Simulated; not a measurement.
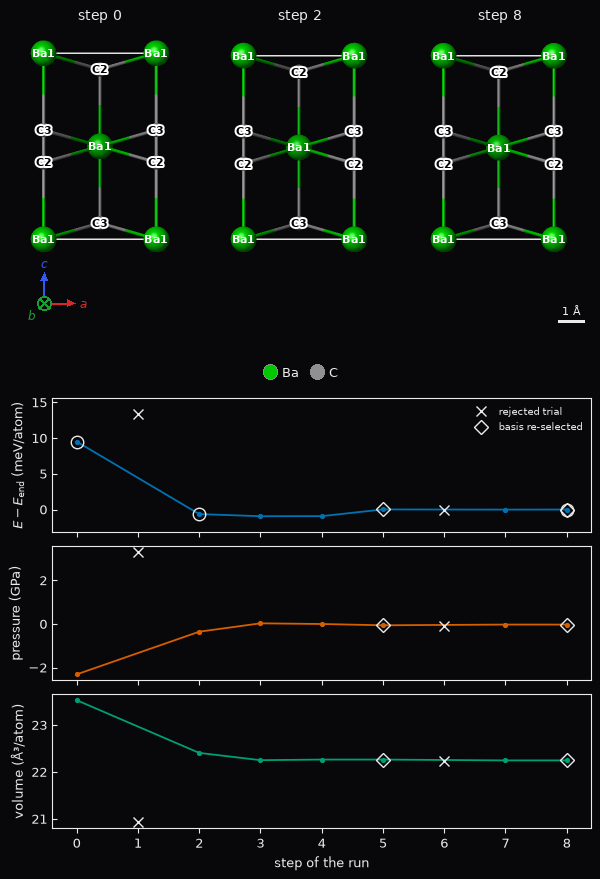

Frames of a relaxation of a crystal of BaC2 (set up in I4/mmm), marked on the history of the run. A ball-and-stick model of the conventional cell (2 times the calculation's cell), seen along the b axis. Lengths and directions refer to the drawn axes.

The run lets cell and atoms move.

All numbers below come from Kohn-Sham DFT of a periodic cell, PBEsol, built-in PAW.

Input
```yaml
crystal:
  lattice:
    - [-2.203521, 2.203521, 3.634493]
    - [2.203521, -2.203521, 3.634493]
    - [2.203521, 2.203521, -3.634493]
  atoms:
    - { symbol: Ba, position: [0.0, 0.0, 0.0] }
    - { symbol: C, position: [0.412992, 0.412992, 0.0] }
    - { symbol: C, position: [0.587008, 0.587008, 0.0] }
hamiltonian:
  xc: pbesol
  pseudopotentials: { kind: paw }
kpoints:
  mp_grid: { grid: [9, 9, 9] }
scf:
  occupations: { method: fermi_dirac, width: 0.05 }
output:
  forces: true
  stress: true
  eigenvalues: true
relax:
  f_tol: 0.01
  max_steps: 40
  cell: { stress_tol: 0.05 }
```

Run as
```bash
dft run input.yaml --threads 2 --pin off --max-ram 5632MiB --backend cpu --events-out ev --progress --plain --runs-dir out
```

Q: Describe the path.

A: The largest moves relative to the cell, 0.007 Å, are those of C2 and C3. C2 goes along −c. Ba stays in place. Cell: a = b 4.407 → 4.315 Å (−2.1 %), c 7.269 → 7.170 Å (−1.4 %). Volume −5.5 %. Some distances before and after: Ba1–C2 3.180 → 3.115 Å, Ba1–C2 (another image) 3.002 → 2.954 Å. The space group stays I4/mmm (No. 139). Over 4 accepted moves (8 points after the start) the energy falls by 9.5 meV per atom. Largest force component: 0.063 eV/Å at the start, 0.00027 eV/Å at the end. Pressure: −2.31 GPa at the start and −0.02 GPa at the end. The line search rejected the trial steps at points 1, 6 of the run, counted from 0. The SCF was repeated twice at an unchanged geometry on a basis and grid sized afresh for the cell, which shifted the energy by 0.9 meV per atom at most. At step 1 the optimiser overshot: the energy rose above the start, and later steps came back. The run took 12 s on 2 threads of Intel(R) Xeon(R) 6975P-C (Granite Rapids), on a shared host, peak memory 0.45 GiB. Energy changes below include the shifts from bases selected anew. From step 0 to 2: volume −4.8 %, energy −10.2 meV per atom. From step 2 to 8: volume −0.7 %, energy +0.6 meV per atom.

```json
{"step": "0", "E − E(0), meV/atom": "0.00", "largest force component, eV/Å": "0.0629", "pressure, GPa": "-2.31", "volume, Å³/atom": "23.530", "note": ""}
{"step": "1", "E − E(0), meV/atom": "3.81", "largest force component, eV/Å": "0.3230", "pressure, GPa": "3.29", "volume, Å³/atom": "20.927", "note": "rejected"}
{"step": "2", "E − E(0), meV/atom": "-10.15", "largest force component, eV/Å": "0.0897", "pressure, GPa": "-0.35", "volume, Å³/atom": "22.407", "note": ""}
{"step": "3", "E − E(0), meV/atom": "-10.45", "largest force component, eV/Å": "0.0006", "pressure, GPa": "0.03", "volume, Å³/atom": "22.252", "note": ""}
{"step": "4", "E − E(0), meV/atom": "-10.44", "largest force component, eV/Å": "0.0000", "pressure, GPa": "0.00", "volume, Å³/atom": "22.265", "note": ""}
{"step": "5", "E − E(0), meV/atom": "-9.50", "largest force component, eV/Å": "0.0032", "pressure, GPa": "-0.06", "volume, Å³/atom": "22.265", "note": "same geometry, new basis"}
{"step": "6", "E − E(0), meV/atom": "-9.51", "largest force component, eV/Å": "0.1081", "pressure, GPa": "-0.10", "volume, Å³/atom": "22.235", "note": "rejected"}
{"step": "7", "E − E(0), meV/atom": "-9.53", "largest force component, eV/Å": "0.0003", "pressure, GPa": "-0.02", "volume, Å³/atom": "22.247", "note": ""}
{"step": "8", "E − E(0), meV/atom": "-9.52", "largest force component, eV/Å": "0.0003", "pressure, GPa": "-0.02", "volume, Å³/atom": "22.247", "note": "same geometry, new basis"}
```
